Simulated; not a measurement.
```
Ta N
1.0
     1.53931   -2.66616    0.00000
     1.53931    2.66616    0.00000
     0.00000    0.00000   15.64651
Ta N
4 2
Direct
  0.33333 0.66667 0.76765
  0.33333 0.66667 0.07591
  0.66667 0.33333 0.23235
  0.66667 0.33333 0.92409
  0.00000 0.00000 0.84587
  0.00000 0.00000 0.15413
```

Space group P-3m1; a cell that goes back to a database of computed crystals (as listed there, or changed since), not necessarily the ambient phase; not relaxed (largest force 0.4 eV/Å); computed pressure about −4 GPa in this cell.

Computed with DFT PBEsol, scalar-relativistic, plane waves, PAW.

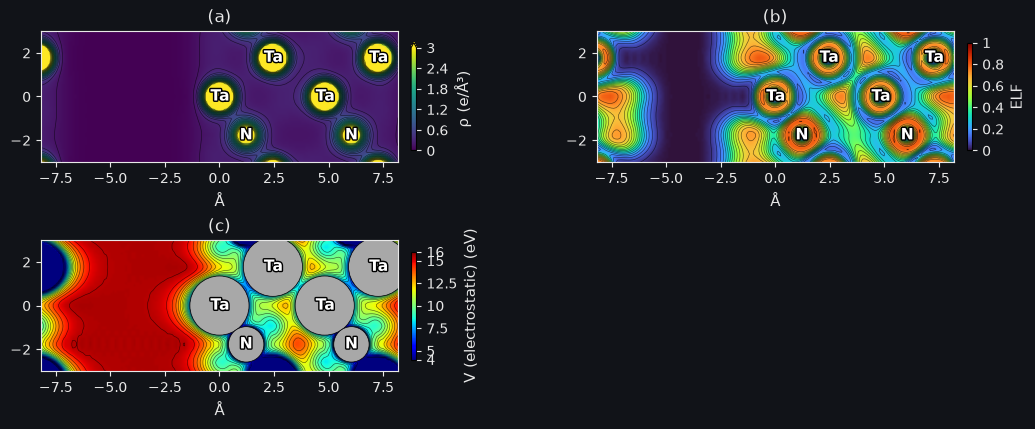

Ta₂N. (a) valence charge density (pseudo); (b) electron localisation function; (c) electrostatic potential energy of an electron on the (110) plane of the conventional cell. Grey discs cover the atomic cores in the potential map.

Core electrons are frozen (PAW), and the valence fields are smoothed inside the atomic spheres.

Describe what can be read from this map.

Answer. The section cuts through Ta and N sites.
Ta–N (2.16 Å): ρ at the midpoint is about 0.63 e/Å³; the ELF peaks at about 0.80 in the valence shell of N, 0.6 Å from its nucleus, and drops to about 0.20 between the two atoms (no shared electron pair shows on this line).
Ta–Ta (2.97 Å): ρ at the midpoint is about 0.29 e/Å³; the ELF is about 0.35 at the midpoint.
Ta–Ta (3.03 Å): ρ is about 0.26 e/Å³ halfway; the ELF is about 0.20 at the midpoint: no shared electron pair shows on this line.
The density dies away to nearly zero in the voids.
The ELF has a maximum of about 0.80 in the space between the atoms, on no atom or two-centre bond.
The features right at Ta lie inside the PAW spheres, where the map follows smoothed inner orbitals and isn't to be read closely.
Outside the cores the potential energy rises away from the atoms and is highest about 3.0 Å from the nearest atoms; its zero is arbitrary.

Metal or insulator at this level of theory?

Answer. It has no gap at the Fermi level in this calculation; for some compounds with open d or f shells that is a failure of the functional, or of the magnetic order tried, and not a property.

Cost: the PBEsol single point behind this (6 atoms in its input) needed 25 s (wall time) on 2 threads of Arm Neoverse V2, with a peak memory of 0.72 GiB. Command: `dft run input.yaml --threads 2 --pin off --max-ram 5120MiB --backend cpu --events-out ev --progress --plain --runs-dir out`. The host was shared with other jobs. The program was a development build.
